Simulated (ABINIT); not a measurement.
System: ScS, space group Fm-3m (No. 225).

Input of the run:
```
# Datasets: one volume each
ndtset 7
getwfk -1
scalecart1 3*0.9795861087
scalecart2 3*0.9864848297
scalecart3 3*0.9932883884
scalecart4 3*1.0000000000
scalecart5 3*1.0066227096
scalecart6 3*1.0131594038
scalecart7 3*1.0196128224

# Pseudopotentials
pp_dirpath "./"
pseudos "Sc.GGA_PBE-JTH.xml, S.GGA_PBE-JTH.xml"

# Structure
acell 6.9030063207 6.9030063207 6.9030063207
rprim
     0.0000000000     0.7071067812     0.7071067812
     0.7071067812     0.0000000000     0.7071067812
     0.7071067812     0.7071067812     0.0000000000
ntypat 2
znucl 21 16
natom 2
typat 1 2
xred
     0.5000000000     0.5000000000     0.5000000000
     0.0000000000     0.0000000000     0.0000000000

# Plane-wave basis
ecut 20.0
pawecutdg 40.0

# k points
kptopt 1
ngkpt 9 9 9
nshiftk 1
shiftk 0.0 0.0 0.0

# Exchange and correlation
ixc 14
vdw_xc 7

# Bands and occupations
nband 13
occopt 3
tsmear 0.05 eV

# SCF cycle
nstep 100
tolvrs 1.0e-9

# Output
iomode 3
prtwf 1
prtden 0
prteig 0
prtebands 0
enunit 2
```

Command:
```bash
abinit run.abi > log 2>&1
```

Calculation (ABINIT 10.8.3): plane-wave DFT, no spin polarisation; energies at scaled volumes of the given cell, shape and fractions fixed, counted from the fit's minimum, third-order Birch-Murnaghan fit. Level: revPBE with D3(BJ).

k mesh 9×9×9; occupations Fermi–Dirac; smearing width 0.05 eV; potentials JTH PAW PBE v2.0; wave cutoff 544.2 eV; program settings ecut fine grid 1088.46 eV.

Describe the result: the energy and pressure against volume. The volume takes the values 16.20, 16.54, 16.89, 17.23, 17.58, 17.92, 18.27 Å³/atom.

A third-order Birch–Murnaghan fit gives V0 = 16.71 Å³/atom, B0 = 112 GPa and B′ = 4.2. The energy is 5.86 meV/atom at volume 16.20 Å³/atom and 43.36 meV/atom at 18.27 Å³/atom; the lowest computed point is at volume 16.54 Å³/atom (0.60 meV/atom). The pressure falls from 3.66 GPa at volume 16.20 Å³/atom to −8.34 GPa at 18.27 Å³/atom, and changes sign near 16.70 Å³/atom.

```
volume (Å³/atom)  energy (meV/atom)  pressure (GPa)
           16.20               5.86            3.66
           16.54               0.60            1.07
           16.89               0.62           -1.26
           17.23               5.38           -3.31
           17.58              14.37           -5.17
           17.92              27.08           -6.83
           18.27              43.36           -8.34
```

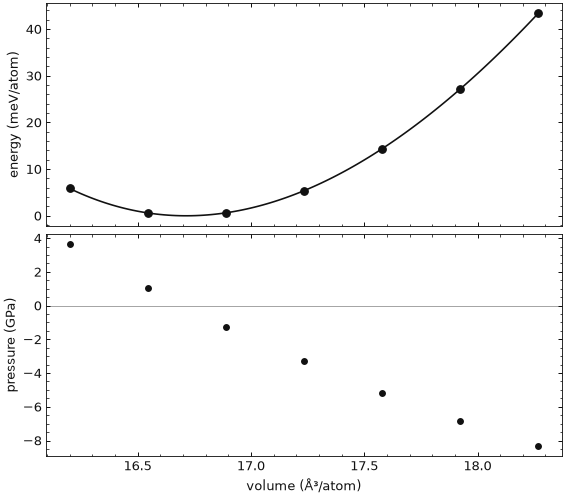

Limits of the calculation: pressures at fixed basis lie under the slope of the energies.

Timing: the revPBE+D3(BJ) equation of state behind this (2 atoms in its input) took 89 s of wall time on one thread of Arm Neoverse V2. The host was shared with other jobs.
